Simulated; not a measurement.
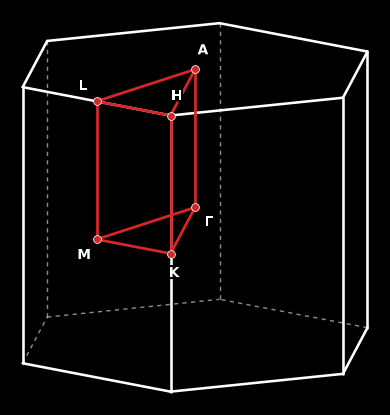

For TaN, a calculation's input that goes back to an entry of the Crystallography Open Database (an earlier step may have relaxed or displaced it): the figure shows the first Brillouin zone with its special points and a band path. The drawing is computed from the coordinates (standard cell, symmetry found to 0.002 Å).

Labels and path follow the convention of Hinuma et al. (2017), as computed by seekpath.

Q: Which Bravais lattice has this zone?

A: A primitive hexagonal lattice (hP; extended symbol hP2). The zone is a hexagonal prism in its combinatorial type: 8 faces (6 with 4 edges, 2 with 6 edges), 18 edges, 12 vertices.

Q: In which order does the conventional band path visit the special points?

A: Γ–M–K–Γ–A–L–H–A | L–M | H–K

Time and hardware: the run behind this (2 atoms in its input) took 33 s (wall time) on one thread (processor not recorded). The program was a development build.
